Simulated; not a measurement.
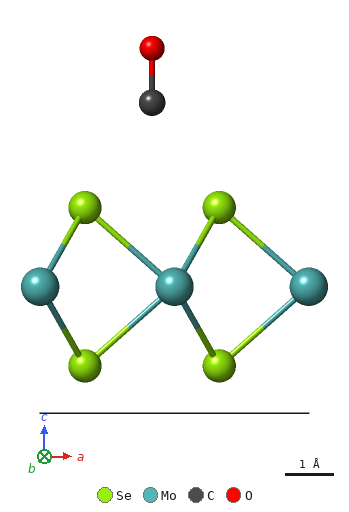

A slab of composition Mo4CSe8O (cut from the R3m phase), before the constrained relaxation. Style: ball-and-stick. Shown: the cell of the calculation, outlined in the plane, without the vacuum, along the b axis.

Case: 1 CO a cell, upright, over a bridge Se-Se site. The slab is the (0 0 1) face of MoSe2 with CO on it. 4 atoms are held fixed.

The calculation used DFT PBE+D3(BJ), scalar-relativistic, plane waves, PAW.

The input:
```yaml
crystal:
  lattice:
    - [6.5653716372, 0.0, 0.0]
    - [-3.2826858186, 5.6857786231, 0.0]
    - [0.0, 0.0, 22.4915934556]
  atoms:
    - { symbol: Se, position: [0.6666666667, 0.3333333333, 0.3556884494] }
    - { symbol: Se, position: [0.6666666667, 0.8333333333, 0.3556884494] }
    - { symbol: Se, position: [0.1666666667, 0.3333333333, 0.3556884494] }
    - { symbol: Se, position: [0.1666666667, 0.8333333333, 0.3556884494] }
    - { symbol: Mo, position: [0.5, 0.5, 0.430159953] }
    - { symbol: Mo, position: [0.5, 0.0, 0.430159953] }
    - { symbol: Mo, position: [0.0, 0.5, 0.430159953] }
    - { symbol: Mo, position: [0.0, 0.0, 0.430159953] }
    - { symbol: Se, position: [0.6666666667, 0.3333333333, 0.504635441] }
    - { symbol: Se, position: [0.6666666667, 0.8333333333, 0.504635441] }
    - { symbol: Se, position: [0.1666666667, 0.3333333333, 0.504635441] }
    - { symbol: Se, position: [0.1666666667, 0.8333333333, 0.504635441] }
    - { symbol: C, position: [0.4166666667, 0.8333333333, 0.6033389857] }
    - { symbol: O, position: [0.4166666667, 0.8333333333, 0.6544692003] }
basis:
  ecutwfc: 420
kpoints:
  mp_grid: { grid: [3, 3, 1] }
hamiltonian:
  xc: pbe
  dispersion: d3bj
scf:
  occupations: { method: gaussian, width: 0.05 }
output:
  forces: true
  eigenvalues: true
  write_density: true
  write_potential: true
  elf: true
  volumetric_format: npy
relax:
  adjacent_minimum: "off"
  f_tol: 0.04
  max_steps: 100
  constraints: [{ sites: [0, 1, 2, 3] }]
efield:
  axis: 3
  dipole_correction: true
  ramp_width: 0.04
```

Command:
```bash
dft run input.yaml --threads 4 --pin off --max-ram 10240MiB --backend cpu --events-out ev --progress --plain --runs-dir out
```

**Predict the outcome.**

Over 12 accepted moves (17 points after the start) the energy falls by 0.321 eV per cell of the calculation. The largest force component goes from 1.8 to 0.021 eV/Å. The line search rejected the trial steps at points 6, 10, 13 of the run, counted from 0. 2 steps only repeated the SCF at the same geometry. The forces were under the threshold at step 8 (counted from 0), but the run went on from there. The atom that moves furthest is C13 (0.91 Å at 34° to the normal (+c side)). By element the largest moves are C 0.91 Å, O 0.50 Å. Se and Mo stay in place. The cell doesn't change. Some distances before and after: C13–O14 1.150 → 1.136 Å.

After the run, drawn alike:

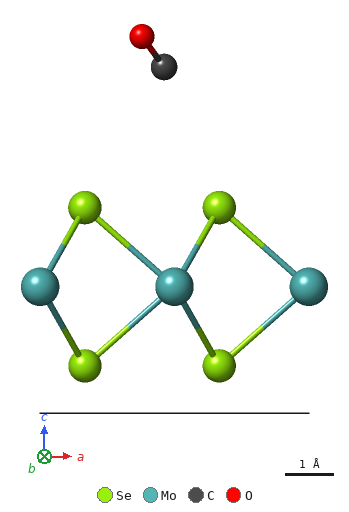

Limits of the set-up: the periodic images lie only 6.6 Å apart, so the values are limited by the cell's size.

Run time: the PBE+D3(BJ) relaxation behind this (14 atoms in its input) needed 5.2 min of wall time on 4 threads of Arm Neoverse V1, with a peak memory of 2 GiB. The host was shared, and the program was a development build.
